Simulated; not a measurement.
Hf$_{7}$GaO$_{16}$ (cell charge −1, with a compensating background) (cell with a defect)

The calculation's input:

```
crystal:
  lattice:
    - [4.217284553, 0.0, 5.1949679224]
    - [-5.0956762374, 5.1770571823, 0.0019234264]
    - [-5.0956762374, -5.1770571823, 0.0019234264]
  atoms:
    - { symbol: Ga, position: [0.685499437, 0.9542892181, 0.4772111628] }
    - { symbol: Hf, position: [0.7116400215, 0.4449581298, 0.98928661] }
    - { symbol: Hf, position: [0.7891370901, 0.0115775179, 0.0541518108] }
    - { symbol: Hf, position: [0.7904912499, 0.5178229305, 0.5574132916] }
    - { symbol: Hf, position: [0.296489761, 0.5618797939, 0.0218280156] }
    - { symbol: Hf, position: [0.2846769505, 0.0517821482, 0.512019345] }
    - { symbol: Hf, position: [0.2131085836, 0.4901544312, 0.4498033505] }
    - { symbol: Hf, position: [0.2080717807, 0.9896134245, 0.9397357549] }
    - { symbol: O, position: [0.9648650573, 0.114469594, 0.3992196695] }
    - { symbol: O, position: [0.9784395111, 0.6329748518, 0.8988301735] }
    - { symbol: O, position: [0.5373621077, 0.6255984713, 0.3696055009] }
    - { symbol: O, position: [0.5292069599, 0.1146931464, 0.8628978283] }
    - { symbol: O, position: [0.0295998612, 0.3618801938, 0.1160088242] }
    - { symbol: O, position: [0.0524236009, 0.8476311381, 0.6218191151] }
    - { symbol: O, position: [0.4767215702, 0.8975840626, 0.1284444931] }
    - { symbol: O, position: [0.4756351854, 0.3935467459, 0.6332835879] }
    - { symbol: O, position: [0.3399109983, 0.8021187544, 0.4671189072] }
    - { symbol: O, position: [0.3504947817, 0.3082772428, 0.9805049429] }
    - { symbol: O, position: [0.1526310405, 0.5206139909, 0.6988253628] }
    - { symbol: O, position: [0.147059738, 0.0234944153, 0.1911400755] }
    - { symbol: O, position: [0.6511560582, 0.6945269887, 0.0185157285] }
    - { symbol: O, position: [0.646497363, 0.1950064456, 0.5187474462] }
    - { symbol: O, position: [0.8430884483, 0.9732390927, 0.7878371792] }
    - { symbol: O, position: [0.845792844, 0.4722672716, 0.3057518238] }
  host:
    lattice:
      - [5.0956762374, 0.0, -0.0019234264]
      - [0.0, 5.1770571823, 0.0]
      - [-0.8783916844, 0.0, 5.1968913487]
    atoms:
      - { symbol: Hf, position: [0.2771467365, 0.4570458329, 0.7081795837] }
      - { symbol: Hf, position: [0.7228532635, 0.9570458329, 0.7918204163] }
      - { symbol: Hf, position: [0.7228532635, 0.5429541671, 0.2918204163] }
      - { symbol: Hf, position: [0.2771467365, 0.0429541671, 0.2081795837] }
      - { symbol: O, position: [0.4471346451, 0.7418166537, 0.9799930223] }
      - { symbol: O, position: [0.5528653549, 0.2418166537, 0.5200069777] }
      - { symbol: O, position: [0.5528653549, 0.2581833463, 0.0200069777] }
      - { symbol: O, position: [0.4471346451, 0.7581833463, 0.4799930223] }
      - { symbol: O, position: [0.0712348771, 0.3373418005, 0.3408778819] }
      - { symbol: O, position: [0.9287651229, 0.8373418005, 0.1591221181] }
      - { symbol: O, position: [0.9287651229, 0.6626581995, 0.6591221181] }
      - { symbol: O, position: [0.0712348771, 0.1626581995, 0.8408778819] }
total_charge: -1
basis:
  ecutwfc: 420
  xc_grid: 2
kpoints:
  mp_grid: { grid: [2, 2, 2], shift: [0.5, 0.5, 0.5] }
hamiltonian:
  xc: pbesol
scf:
  occupations: { method: gaussian, width: 0.02 }
output:
  forces: true
  stress: false
  eigenvalues: true
  charged_corrections:
    defect_position: [0.70817958, 0.94403934, 0.48699351]
    epsilon: [[20.6256, 0.0, 1.3529], [0.0, 18.8206, 0.0], [1.3529, 0.0, 15.2574]]
  write_density: true
  write_potential: true
  elf: true
  volumetric_format: npy
relax:
  adjacent_minimum: "off"
  f_tol: 0.03
  max_steps: 40
```

Command:

```sh
dft run input.yaml --threads 8 --pin off --max-ram 16384MiB --backend cpu --events-out ev --progress --plain --runs-dir out
```

The fields are those of the run's last geometry, not of the input's.

Computed with an electronic-structure code, DFT PBEsol, scalar-relativistic, plane waves, PAW.

Predict the valence pseudo-density and electron localisation function between the atoms.

Ga–O (1.92 Å): the density is about 0.73 e/Å³ at the midpoint; the ELF peaks at about 0.85 in the valence shell of O, 0.6 Å from its nucleus, and is about 0.35 at the midpoint.

Does the calculation make it a metal, or give it a gap?

It is gapped, with a Kohn–Sham gap of 4.0 eV at the computed k-points (the band edges may lie off the mesh, which would make the gap smaller).

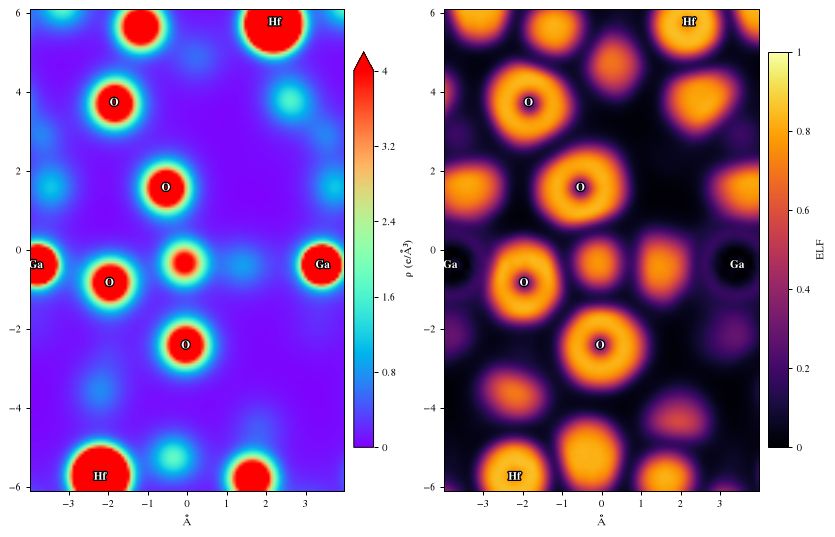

Computed valence pseudo-density and electron localisation function on the (101) plane of the calculation cell, in this order. Atoms just off the plane (Hf, 0.6 Å away and O, 0.6 Å away) can leave unmarked features too.

Core electrons are frozen (PAW), and the valence fields are smoothed inside the atomic spheres.

The PBEsol relaxation behind this (24 atoms in its input) needed 28 s (wall time) on 8 threads of Arm Neoverse V2, with a peak memory of 1.2 GiB. The machine was shared, and the program was a development build.
